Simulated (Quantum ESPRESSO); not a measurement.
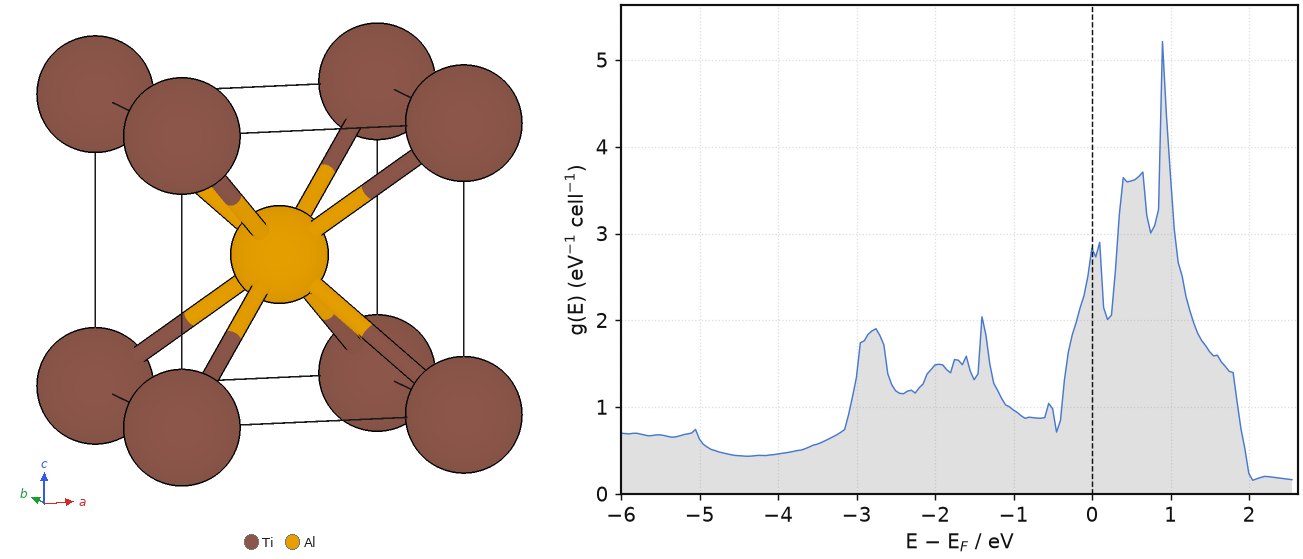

Density of states, beside the structure. Energies are counted from the Fermi level.

This input was run:

pw.in:
```
&CONTROL
  calculation = 'scf'
  prefix = 'pwscf'
  outdir = './tmp'
  pseudo_dir = './pseudo'
  tprnfor = .true.
  tstress = .true.
  disk_io = 'low'
/
&SYSTEM
  ibrav = 0
  nat = 2
  ntyp = 2
  ecutwfc = 45
  ecutrho = 360
  nbnd = 13
  occupations = 'smearing'
  smearing = 'mv'
  degauss = 0.00367493
/
&ELECTRONS
  conv_thr = 4d-10
  electron_maxstep = 120
  mixing_beta = 0.5
/
ATOMIC_SPECIES
Ti    47.8670 ti_pbesol_v1.4.uspp.F.UPF
Al    26.9815 al_pbesol_v1.uspp.F.UPF
CELL_PARAMETERS angstrom
   3.1790640000    0.0000000000    0.0000000000
   0.0000000000    3.1790640000    0.0000000000
   0.0000000000    0.0000000000    3.1790640000
ATOMIC_POSITIONS crystal
Ti     0.0000000000    0.0000000000    0.0000000000
Al     0.5000000000    0.5000000000    0.5000000000
K_POINTS automatic
8 8 8 0 0 0
```

nscf.in:
```
&CONTROL
  calculation = 'nscf'
  prefix = 'pwscf'
  outdir = './tmp'
  pseudo_dir = './pseudo'
  disk_io = 'low'
/
&SYSTEM
  ibrav = 0
  nat = 2
  ntyp = 2
  ecutwfc = 45
  ecutrho = 360
  nbnd = 13
  occupations = 'tetrahedra_opt'
/
&ELECTRONS
  conv_thr = 1d-08
  electron_maxstep = 120
  mixing_beta = 0.5
/
ATOMIC_SPECIES
Ti    47.8670 ti_pbesol_v1.4.uspp.F.UPF
Al    26.9815 al_pbesol_v1.uspp.F.UPF
CELL_PARAMETERS angstrom
   3.1790640000    0.0000000000    0.0000000000
   0.0000000000    3.1790640000    0.0000000000
   0.0000000000    0.0000000000    3.1790640000
ATOMIC_POSITIONS crystal
Ti     0.0000000000    0.0000000000    0.0000000000
Al     0.5000000000    0.5000000000    0.5000000000
K_POINTS automatic
12 12 12 0 0 0
```

dos.in:
```
&DOS
  prefix = 'pwscf'
  outdir = './tmp'
  fildos = 'dos.dat'
  Emin = -4
  Emax = 21
  DeltaE = 0.05
/
```

System: CsCl-type TiAl, space group Pm-3m, 2 atoms in the cell.

Method: PBEsol, GBRV 1.5 PBEsol, no spin polarisation, no spin-orbit coupling, 8×8×8 k mesh in the self-consistent step, 612 eV cutoff, cold smearing of 0.05 eV (Quantum ESPRESSO 7.5).

### What is the density of states at the Fermi level?

It is a metal. The density of states at the Fermi level is about 2.4 per eV and cell (mean within 0.25 eV), or 1.2 per atom.

The density of states was taken with the optimised tetrahedron method. The usual form of TiAl is tetragonal (L1₀).

Cost: the Quantum ESPRESSO run behind this (2 atoms in its input) took 18 s of wall time on one thread of Arm Neoverse V2. The host was shared, so the time is rough.
